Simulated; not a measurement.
Structure data:

```
Ca F
1.0
     3.86257    0.00000    0.00000
    -1.93129    3.34508    0.00000
     0.00000    0.00000    9.46133
Ca F
3 6
Direct
  0.66667 0.33333 0.06748
  0.33333 0.66667 0.40081
  0.00000 0.00000 0.73415
  0.66667 0.33333 0.83333
  0.33333 0.66667 0.66667
  0.33333 0.66667 0.16667
  0.00000 0.00000 0.00000
  0.00000 0.00000 0.50000
  0.66667 0.33333 0.33333
```

### Characterise the structure given above.

The structure is one of CaF₂. Symmetry: R3m (No. 160), rhombohedral (trigonal R) lattice. The cell has 9 atoms, namely 3 Ca, 6 F. Ca is linked to eight F in a distorted cubic arrangement at 2.22 to 2.52 Å. Each F is bonded to four Ca in a distorted tetrahedral arrangement at 2.22 to 2.52 Å. The bonds build a three-dimensional framework.

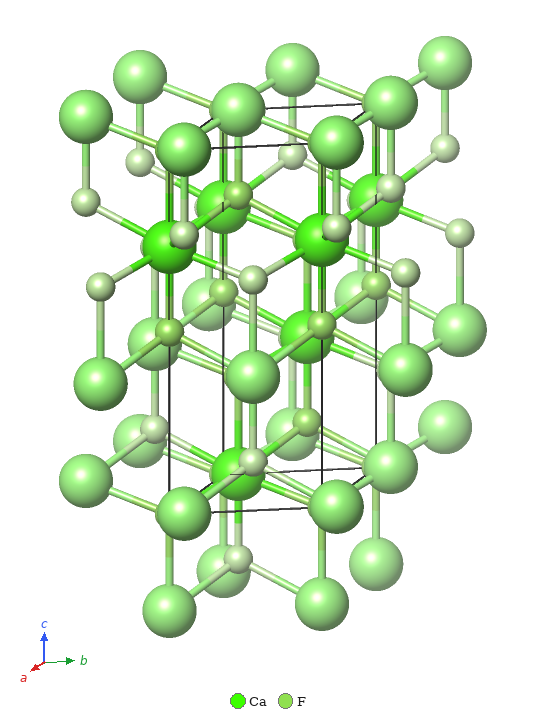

Ball-and-stick drawing of the structure, looking slightly off an axis. One conventional unit cell is outlined, and atoms on its boundary appear in each equivalent place. Every bond is drawn to its end, so some atoms lie outside the box, in fainter colours.

Origin of the cell: a structure as deposited in the Crystallography Open Database. The cell was then strained or its atoms displaced on purpose. It went into a calculation with the program.

Time and hardware: the PBE single point behind this (3 atoms in its input) needed 6 s of wall time on one thread (processor not recorded). Command: `dft run input.yaml --threads 1 --pin off --max-ram 1228MiB --backend cpu --events-out ev --progress --plain --runs-dir out`. The program was a development build.
